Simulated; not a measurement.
## Electronic structure of Ta2Si (slab) in real space

Input

```
crystal:
  lattice:
    - [6.1926595341, 0.0, 0.0]
    - [0.0, 6.1926595341, 0.0]
    - [0.0, 0.0, 23.8943944382]
  atoms:
    - { symbol: Si, position: [0.0, 0.0, 0.3138811498] }
    - { symbol: Si, position: [0.5, 0.5, 0.3138811498] }
    - { symbol: Ta, position: [0.8366840737, 0.3366840737, 0.3670579641] }
    - { symbol: Ta, position: [0.6633159263, 0.8366840737, 0.3670579641] }
    - { symbol: Ta, position: [0.1633159263, 0.6633159263, 0.3670579641] }
    - { symbol: Ta, position: [0.3366840737, 0.1633159263, 0.3670579641] }
    - { symbol: Si, position: [0.5, 0.5, 0.4202347785] }
    - { symbol: Si, position: [0.0, 0.0, 0.4202347785] }
    - { symbol: Ta, position: [0.3366840737, 0.8366840737, 0.4734115928] }
    - { symbol: Ta, position: [0.1633159263, 0.3366840737, 0.4734115928] }
    - { symbol: Ta, position: [0.6633159263, 0.1633159263, 0.4734115928] }
    - { symbol: Ta, position: [0.8366840737, 0.6633159263, 0.4734115928] }
    - { symbol: Si, position: [0.0, 0.0, 0.5265884072] }
    - { symbol: Si, position: [0.5, 0.5, 0.5265884072] }
    - { symbol: Ta, position: [0.8366840737, 0.3366840737, 0.5797652215] }
    - { symbol: Ta, position: [0.6633159263, 0.8366840737, 0.5797652215] }
    - { symbol: Ta, position: [0.1633159263, 0.6633159263, 0.5797652215] }
    - { symbol: Ta, position: [0.3366840737, 0.1633159263, 0.5797652215] }
    - { symbol: Si, position: [0.5, 0.5, 0.6329420359] }
    - { symbol: Si, position: [0.0, 0.0, 0.6329420359] }
    - { symbol: Ta, position: [0.3366840737, 0.8366840737, 0.6861188502] }
    - { symbol: Ta, position: [0.1633159263, 0.3366840737, 0.6861188502] }
    - { symbol: Ta, position: [0.6633159263, 0.1633159263, 0.6861188502] }
    - { symbol: Ta, position: [0.8366840737, 0.6633159263, 0.6861188502] }
basis:
  ecutwfc: 420
kpoints:
  mp_grid: { grid: [6, 6, 1] }
hamiltonian:
  xc: pbe
scf:
  occupations: { method: gaussian, width: 0.1 }
output:
  forces: true
  eigenvalues: true
  write_density: true
  write_potential: true
  elf: true
  volumetric_format: npy
efield:
  axis: 3
  dipole_correction: true
  ramp_width: 0.04
```

Launched as:

```sh
dft run input.yaml --threads 8 --pin off --max-ram 15360MiB --backend cpu --events-out ev --progress --plain --runs-dir out
```

Not relaxed (largest force component 1.0 eV/Å).

These are results of DFT PBE, scalar-relativistic, plane waves, PAW, not measurements.

The density is the valence pseudo-density of a PAW calculation; it isn't the true density close to the nuclei.

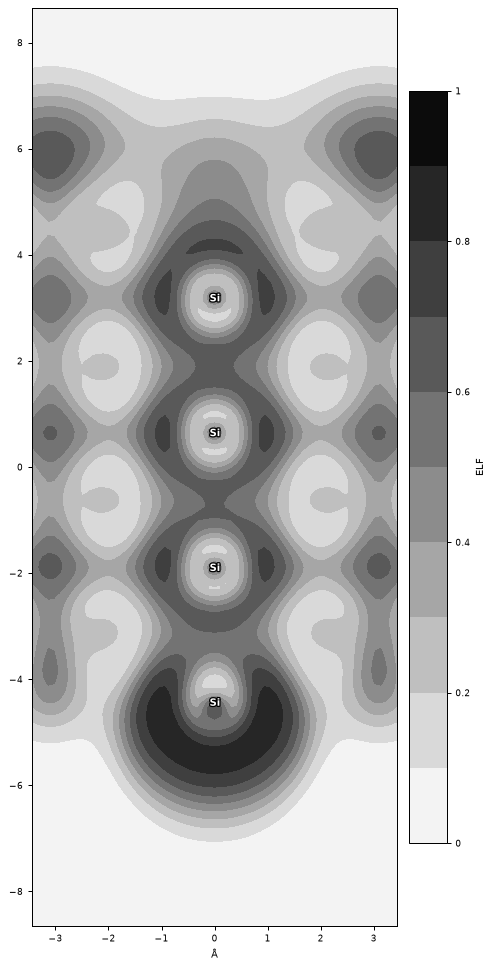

Figure 1. ELF on the (100) plane of the calculation cell, a cut from vacuum to vacuum.

Q: Read the bonding off the picture.

A:
- Atoms in the plane: Si.
- Si–Si (2.54 Å): the ELF peaks at about 0.65 between the atoms.

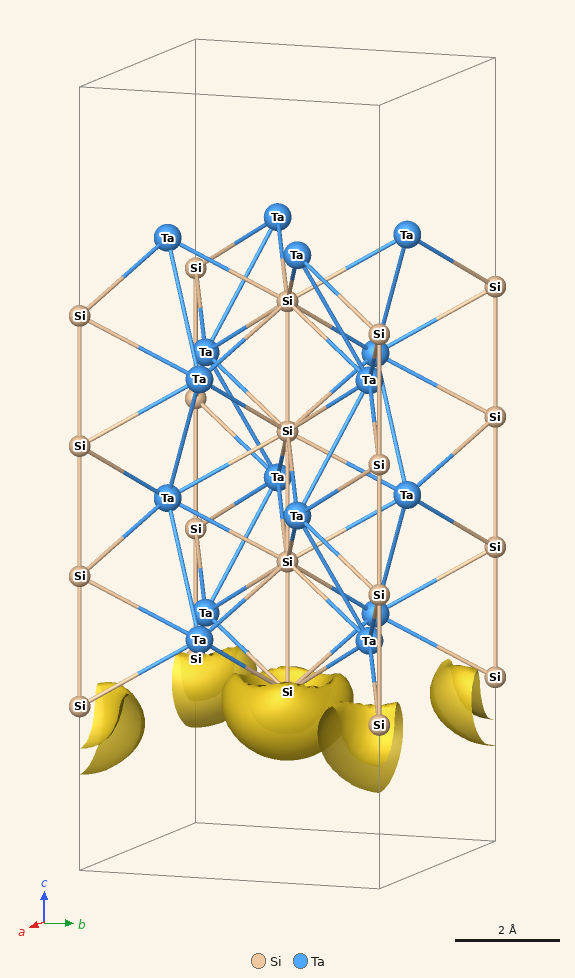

Figure 2. Isosurface of the ELF at 0.8 (yellow), seen slightly off an axis. Only the valence region is drawn (cores and ρ < 0.01 e/Å³ removed). Sticks mark near contacts.

Q: What do the ELF domains correspond to?

A: At this value the surface marks out two regions wrapped around Si (the valence shell of each), counted in one cell of 24 atoms. Counts are for one cell; the picture repeats the cell along the surface.


 Ta–Si (2.64 Å): the ELF peaks at about 0.65 in the valence shell of Si, 0.9 Å from its nucleus, and is about 0.35 at the midpoint.

Q: Does the calculation make it a metal, or give it a gap?

A: It has no gap at the Fermi level at this level of theory.

Time and hardware: the PBE single point behind this (24 atoms in its input) took 50 s on 8 threads of Intel Xeon at 2.5 GHz (Skylake/Cascade Lake), with a peak memory of 4.4 GiB. The host was shared, so the time is rough. The program was a development build.
